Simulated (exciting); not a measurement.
**Energy of ZnAg along an even scaling of the cell**

System: ZnAg (2 atoms in the cell).
Method: Kohn-Sham DFT of a periodic cell, PBEsol, all-electron LAPW+lo, shipped species files, no spin polarisation (exciting sodium).

The 7 runs differ only in the geometry, by an even scaling of the cell at fixed fractional positions. The structure derives from an entry of the Crystallography Open Database.

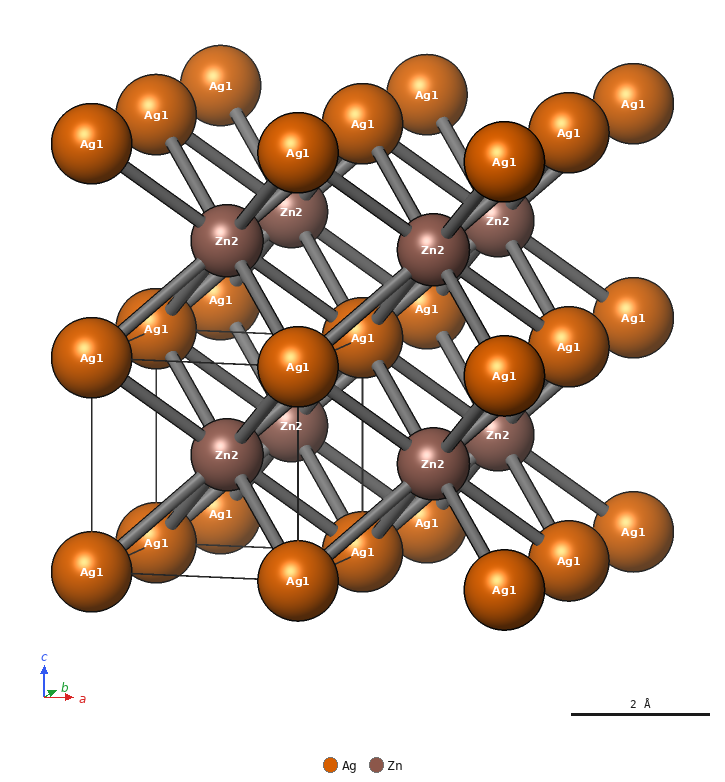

Figure 1. The structure of run 4 (ball-and-stick view of the cell of the calculation, repeated 2 × 2 × 2, seen slightly off an axis; atoms are numbered from 1 in the order of the input).

## Input of run 4
```
<input>
  <title>ZnAg</title>
  <structure speciespath="./" tshift="false">
    <crystal scale="1">
      <basevect>5.963975649319 0.000000000000 0.000000000000</basevect>
      <basevect>0.000000000000 5.963975649319 0.000000000000</basevect>
      <basevect>0.000000000000 0.000000000000 5.963975649319</basevect>
    </crystal>
    <species speciesfile="Ag.xml" rmt="2.3">
      <atom coord="0.000000000000 0.000000000000 0.000000000000"/>
    </species>
    <species speciesfile="Zn.xml" rmt="2">
      <atom coord="0.500000000000 0.500000000000 0.500000000000"/>
    </species>
  </structure>
  <groundstate do="fromscratch" ngridk="8 8 8" rgkmax="9" gmaxvr="14" lmaxapw="10" lmaxmat="10" lmaxvr="8" xctype="GGA_PBE_SOL" stype="Fermi Dirac" swidth="0.00183747" nempty="14" ValenceRelativity="iora*" epsengy="1e-05" epspot="1e-05" maxscl="60" tforce="true" outputlevel="normal"/>
  <properties>
    <chargedensityplot>
      <plot3d>
        <box grid="16 16 16">
          <origin coord="0 0 0"/>
          <point coord="1 0 0"/>
          <point coord="0 1 0"/>
          <point coord="0 0 1"/>
        </box>
      </plot3d>
    </chargedensityplot>
    <elfplot>
      <plot3d>
        <box grid="16 16 16">
          <origin coord="0 0 0"/>
          <point coord="1 0 0"/>
          <point coord="0 1 0"/>
          <point coord="0 0 1"/>
        </box>
      </plot3d>
    </elfplot>
    <exccplot>
      <plot3d>
        <box grid="16 16 16">
          <origin coord="0 0 0"/>
          <point coord="1 0 0"/>
          <point coord="0 1 0"/>
          <point coord="0 0 1"/>
        </box>
      </plot3d>
    </exccplot>
  </properties>
</input>
```

Command:
```bash
OMP_NUM_THREADS=1 exciting_smp
```

Lattice vectors (Å) and fractional positions of run 4:
```
   3.156000    0.000000    0.000000
   0.000000    3.156000    0.000000
   0.000000    0.000000    3.156000
Ag  0.000000  0.000000  0.000000
Zn  0.500000  0.500000  0.500000
```

Run 3 has the same physical settings and fractional positions; its lattice vectors (Å) are:
```
   3.134818    0.000000    0.000000
   0.000000    3.134818    0.000000
   0.000000    0.000000    3.134818
```

## Results, with one run withheld

```csv
run,volume per atom (Å³),"free energy per atom, from the lowest run given (meV)"
1,14.774,4.31
2,15.089,0.00
3,15.403,?
4,15.717,5.82
5,16.032,14.50
6,16.346,26.34
7,16.660,41.36
```

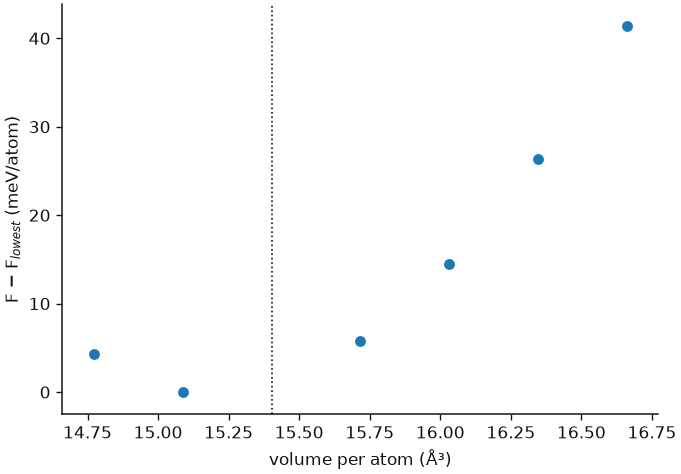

Figure 2. Free energy per atom of the runs given; the dotted line marks run 3.

What should run 3 give?

A cubic polynomial in V^(−2/3) (the Birch–Murnaghan form), fitted to the 6 runs given, misses them by at most 0.12 meV per atom. With x = V^(−2/3) − 0.15918 Å⁻², it reads F = 6.3875 − 3429.5 x + 4.3888e+05 x² + 1.9424e+06 x³ (meV per atom). At run 3 it gives 0.77 meV per atom, and the run itself gives 0.85. The fit has its minimum at 15.197 Å³ per atom, where V d²F/dV² gives 115 GPa: the bulk modulus at this level, since symmetry fixes the shape and the positions.

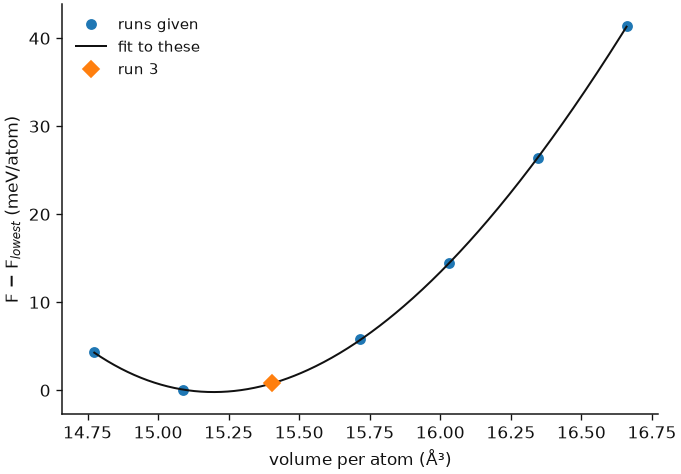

Figure 3. The fit and the withheld run.

## Some lines of the output (run 3)
```
[...]
 Absolute change in total energy   (target) :  0.107836E-04  ( 0.100000E-04)
 Total energy                               :     -7109.51649040
 Fermi energy                               :         0.30995240
 DOS at Fermi energy (states/Ha/cell)       :         7.49708425
 Absolute change in total energy   (target) :  0.684728E-04  ( 0.100000E-04)
 Total energy                               :     -7109.51648678
 DOS at Fermi energy (states/Ha/cell)       :         7.49709135
 Absolute change in total energy   (target) :  0.361777E-05  ( 0.100000E-04)
 Total energy                               :     -7109.51648907
 Fermi energy                               :         0.30995239
 DOS at Fermi energy (states/Ha/cell)       :         7.49709076
 Absolute change in total energy   (target) :  0.228758E-05  ( 0.100000E-04)
 Total energy                               :     -7109.51648873
 DOS at Fermi energy (states/Ha/cell)       :         7.49709049
```

Wall-clock times with 2 atoms in the input: PBEsol equation of state (6 runs), 88 s to 1.8 min each; PBEsol single point, 2 min. They ran on one thread of Arm Neoverse V2. Each time covers all that its run computed. The hosts were shared, so the times are rough.
